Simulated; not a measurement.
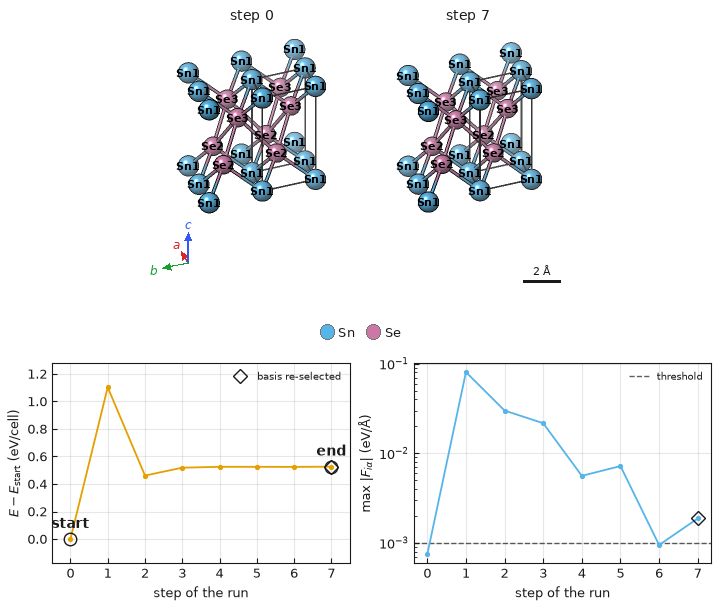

First and last geometry of a relaxation of solid SnSe2 (set up in P-3m1), with the history of the run. The picture is a ball-and-stick view of the cell of the calculation, repeated 2 × 2 × 1 with one cell outlined, seen from a free direction.

Method: DFT PBEsol, scalar-relativistic, plane waves, PAW; settings changed.

The input:
```yaml
crystal:
  lattice:
    - [3.7214598265, 0.0, 0.0]
    - [-1.8607299132, 3.2228787489, 0.0]
    - [0.0, 0.0, 5.2777981423]
  atoms:
    - { symbol: Sn, position: [0.0, 0.0, 0.0] }
    - { symbol: Se, position: [0.3333333333, 0.6666666667, 0.3010048448] }
    - { symbol: Se, position: [0.6666666667, 0.3333333333, 0.6989951552] }
basis:
  ecutwfc: 420
kpoints:
  mp_grid: { grid: [15, 15, 10] }
hamiltonian:
  xc: pbesol
scf:
  occupations: { method: fermi_dirac, width: 0.15 }
output:
  forces: true
  eigenvalues: true
  stress: true
relax:
  adjacent_minimum: "off"
  f_tol: 0.001
  max_steps: 60
  cell: { stress_tol: 0.02, p_target: 22.0 }
```

Run as
```bash
dft run input.yaml --threads 1 --pin off --max-ram 3072MiB --backend cpu --events-out ev --progress --plain --runs-dir out
```

Q: Did the run converge, and what did it change?

A: The run was cut off at its time limit before it had confirmed the relaxation, so the last structure need not be the relaxed one. The largest moves relative to the cell, 0.043 Å, are those of Se2 and Se3. Se3 goes along −c. Sn stays in place. The volume changes by −8.3 %, with a = b 3.721 → 3.609 Å (−3.0 %), c 5.278 → 5.149 Å (−2.4 %). Among the contacts that change: Se2–Se3 3.005 → 2.863 Å, Sn1–Se2 2.672 → 2.622 Å. The space group stays P-3m1 (No. 164). The energy rises by 0.526 eV per cell of the calculation in 6 accepted moves (7 points after the start). With the target pressure of 22 GPa, the enthalpy E + pV changes by −0.193 eV per cell of the calculation. The largest force component goes from 0.00075 to 0.0019 eV/Å. Pressure: 11.00 GPa at the start and 22.01 GPa at the end. The SCF was repeated once at an unchanged geometry on a basis and grid sized afresh for the cell, which shifted the energy by 1.7 meV per cell of the calculation at most. The run took 3 min on 1 thread of Intel(R) Xeon(R) Platinum 8259CL CPU @ 2.50GHz (Skylake/Cascade Lake), with other jobs on the host, peak memory 0.67 GiB.
